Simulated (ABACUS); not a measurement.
# CaC2 (I4/mmm) in ABACUS: reference runs

Reference runs on CaC2: the cell as given and a disturbed copy.

Everything below comes from runs of ABACUS 3.10.1. Logs are shortened: lines on timing, memory, paths and dates and some standing lists are left out, and cuts for length are marked.

## (1) The crystal as given

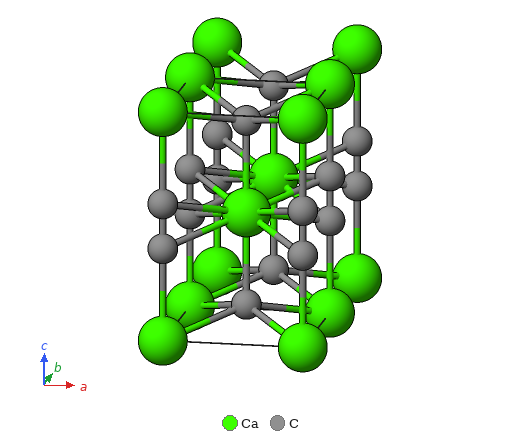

The structure, seen slightly off an axis (calcium green, carbon grey).

The cell comes from a database or a generator and needn't be the stable form of this composition.

## (2) Single point, PBEsol

INPUT

```
INPUT_PARAMETERS
suffix              CaC2
calculation         scf
basis_type          pw
pseudo_dir          ./
symmetry            1
dft_functional      pbesol
ecutwfc             82
pseudo_rcut         7
nspin               1
nbands              13
ks_solver           dav
smearing_method     fd
smearing_sigma      0.00367493
scf_thr             1e-08
scf_nmax            100
mixing_type         broyden
mixing_beta         0.7
cal_force           1
cal_stress          1
out_chg             1
out_pot             2
out_elf             1
```

STRU

```
ATOMIC_SPECIES
Ca 40.0780 Ca.upf
C 12.0110 C.upf

LATTICE_CONSTANT
1.8897261246

LATTICE_VECTORS
-1.9342985994 1.9342985994 3.2021112425
1.9342985994 -1.9342985994 3.2021112425
1.9342985994 1.9342985994 -3.2021112425

ATOMIC_POSITIONS
Direct

Ca
0.0
1
0.0000000000 0.0000000000 0.0000000000 1 1 1

C
0.0
2
0.4021072800 0.4021072800 0.0000000000 1 1 1
0.5978927200 0.5978927200 0.0000000000 1 1 1
```

KPT

```
K_POINTS
0
Gamma
10 10 10 0 0 0
```

Potentials or basis: PseudoDojo NC SR 0.4.1 PBEsol standard, plane waves.

The run is started by

```bash
> OMP_NUM_THREADS=1 mpirun -np 4 abacus > log
```

running log:

```text
ABACUS v3.10.1

               Atomic-orbital Based Ab-initio Computation at UStc

 ------------------------------------------------------------------------------------

 READING GENERAL INFORMATION
                           global_out_dir = OUT.CaC2/
                           global_in_card = INPUT
                               pseudo_dir = ./
                              orbital_dir =
                                    DSIZE = 4
                                    GSIZE = 1
[... 5 lines left out ...]

 READING ATOM TYPE 1
                               atom label = Ca
                      L=0, number of zeta = 1
                      L=1, number of zeta = 1
                      L=2, number of zeta = 1
             number of atom for this type = 1

 READING ATOM TYPE 2
                               atom label = C
                      L=0, number of zeta = 1
                      L=1, number of zeta = 1
                      L=2, number of zeta = 1
             number of atom for this type = 2

                        TOTAL ATOM NUMBER = 3
DIRECT COORDINATES
    atom                   x                   y                   z     mag                  vx                  vy                  vz
taud_Ca1            0.0000000000        0.0000000000        0.0000000000  0.0000        0.0000000000        0.0000000000        0.0000000000
taud_C1            0.4021072800        0.4021072800        0.0000000000  0.0000        0.0000000000        0.0000000000        0.0000000000
taud_C2            0.5978927200        0.5978927200        0.0000000000  0.0000        0.0000000000        0.0000000000        0.0000000000

                          Volume (Bohr^3) = 323.4
                             Volume (A^3) = 47.9229

 Lattice vectors: (Cartesian coordinate: in unit of a_0)
              -1.9343             +1.9343            +3.20211
              +1.9343             -1.9343            +3.20211
              +1.9343             +1.9343            -3.20211
 Reciprocal vectors: (Cartesian coordinate: in unit of 2 pi/a_0)
                   +0           +0.258492           +0.156147
            +0.258492                  +0           +0.156147
            +0.258492           +0.258492                  +0
 The esolver type has been set to : ksdft_pw

                PAO radial cut off (Bohr) = 7

 Read in pseudopotential file is Ca.upf
                     pseudopotential type = NC
          exchange-correlation functional = PBESOL
                 nonlocal core correction = 1
                        valence electrons = 10
                                     lmax = 2
                           number of zeta = 3
                     number of projectors = 6
                           L of projector = 0
[... 5 lines left out ...]
                PAO radial cut off (Bohr) = 7

 Read in pseudopotential file is C.upf
                     pseudopotential type = NC
          exchange-correlation functional = PBESOL
[... 195 lines left out ...]
WARNING: norm of atomic wavefunction # 2 of atomic type C is 0.999526, renormalized

 -------------------------------------------
 SELF-CONSISTENT
 -------------------------------------------
                                 init_chg = atomic

 PW ALGORITHM --------------- ION=   1  ELEC=   1--------------------------------

 Density error is 0.556364573562
                          Error Threshold = 0.01
----------------------------------------------------------
     Energy           Rydberg                 eV
----------------------------------------------------------
 E_KohnSham     -101.1172034583      -1375.7701328578
 E_Harris       -100.2204480807      -1363.5691500109
 E_Fermi        0.2839359010         3.8631461200
----------------------------------------------------------
[... 63 lines left out ...]
 Density error is 4.75255063329e-09
                          Error Threshold = 6.66580720111e-10
----------------------------------------------------------
     Energy           Rydberg                 eV
----------------------------------------------------------
 E_KohnSham     -101.2882712904      -1378.0976301196
 E_KS(sigma->0) -101.2882712874      -1378.0976300781
 E_Harris       -101.2881182103      -1378.0955473571
 E_band         -11.0899061349       -150.8859137202
 E_one_elec     -30.1119446004       -409.6940244263
 E_Hartree      20.9776827715        285.4160165286
 E_xc           -22.8328904109       -310.6574113975
 E_Ewald        -69.3211190445       -943.1622107414
 E_entropy(-TS) -0.0000000061        -0.0000000830
 E_descf        0.0000000000         0.0000000000
 E_exx          0.0000000000         0.0000000000
 E_Fermi        0.4094545861         5.5709154435
----------------------------------------------------------

 charge density convergence is achieved
 final etot is -1378.0976301 eV
 EFERMI = 5.5709154435 eV
The vacuum level is 4.6769698982 eV

 STATE ENERGY(eV) AND OCCUPATIONS    NSPIN == 1
 1/102 kpoint (Cartesian) = 0.0000 0.0000 0.0000 (1012 pws)
       1       -33.8853     0.00200000
       2       -14.9712     0.00200000
       3       -14.9712     0.00200000
       4       -14.8548     0.00200000
       5       -7.96302     0.00200000
       6        2.21202     0.00200000
       7        2.71091     0.00200000
       8        3.93198     0.00200000
       9        3.93198     0.00200000
      10        8.09735    2.27336e-25
      11        8.09735    2.27336e-25
      12        10.0801    1.36381e-42
      13        14.1816    3.23060e-78
[... 61 lines left out ...]
 6/102 kpoint (Cartesian) = 0.12925 0.25849 0.078073 (1004 pws)
       1       -33.8747     0.00800000
       2       -15.1303     0.00800000
       3       -14.9678     0.00800000
       4       -14.8897     0.00800000
       5       -7.50474     0.00800000
       6       0.648441     0.00800000
       7        2.55492     0.00800000
       8        3.08677     0.00800000
       9        4.09051     0.00800000
      10        9.74936    4.06993e-39
      11        10.8185    2.10309e-48
      12        11.0009    5.48237e-50
      13        11.2190    6.98407e-52

[... levels at 96 further k points ...]

------------------------------------------------------------------------------------------
 TOTAL-FORCE (eV/Angstrom)
------------------------------------------------------------------------------------------
                       Ca1         0.0000000000         0.0000000000         0.0000000000
                        C1         0.0000000000         0.0000000000        -0.7566418115
                        C2         0.0000000000         0.0000000000         0.7566418115
------------------------------------------------------------------------------------------

----------------------------------------------------------------
 TOTAL-STRESS (KBAR)
----------------------------------------------------------------
       -18.2481551176        -0.0000000000         0.0000000000
        -0.0000000000       -18.2481551176        -0.0000000000
        -0.0000000000        -0.0000000000         0.4329081500
----------------------------------------------------------------
 TOTAL-PRESSURE: -12.021134 KBAR

 --------------------------------------------
 !FINAL_ETOT_IS -1378.0976301195846645 eV
 --------------------------------------------
```

stdout:

```text
ABACUS v3.10.1

               Atomic-orbital Based Ab-initio Computation at UStc
,Local thread limit: 128

[... 35 lines left out ...]
 TOTAL-STRESS (KBAR)
----------------------------------------------------------------
       -18.2481551176        -0.0000000000         0.0000000000
        -0.0000000000       -18.2481551176        -0.0000000000
        -0.0000000000        -0.0000000000         0.4329081500
----------------------------------------------------------------
 TOTAL-PRESSURE: -12.021134 KBAR
```

Wall time 29 s (4 MPI ranks of Intel Xeon Platinum 8375C at 2.90GHz (Ice Lake), shared host); peak memory 0.32 GiB.

What came out:

* Free energy: -1378.0976 eV
* Pressure: -1.2 GPa
* Largest force: 0.757 eV/Å
* Band gap on the k mesh: 1.21 eV, indirect (least direct gap 2.26 eV)

Forces in eV/Å, atoms in the order of the input:
```
Ca   0.000  0.000  0.000
C    0.000  0.000 -0.757
C    0.000  0.000  0.757
```

Stress tensor (GPa, compression positive):
```
-1.82  0.00  0.00
 0.00 -1.82  0.00
 0.00  0.00  0.04
```

The maps below are laid out on the conventional cell.

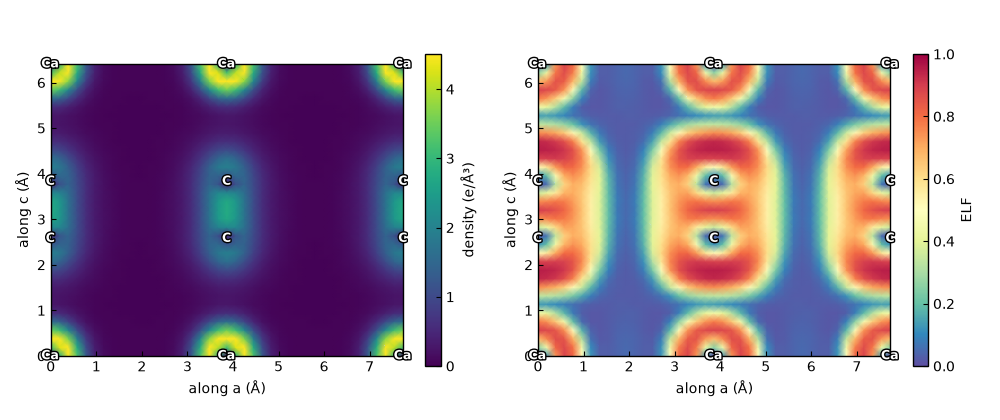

Density (left) and ELF (right) in the ac plane at y = 0.000 (fractional), which holds Ca and C. Only atoms in the plane are labelled. Both are smooth pseudo-fields of the valence electrons: close to the nuclei they are not physical.

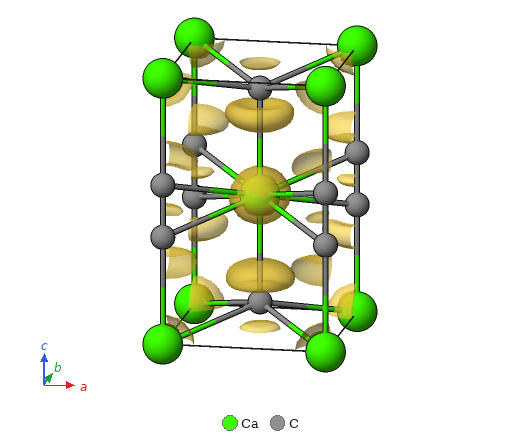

Surface of ELF = 0.84, just under the lower of the main maxima, in one cell; it is cut at the cell's faces.

The highest ELF values outside the cores: 0.95 in the shell around C, 0.7 Å from C; 0.90 on the C–C line, 0.6 Å from C.

(Part 1 of 2 ends here.)
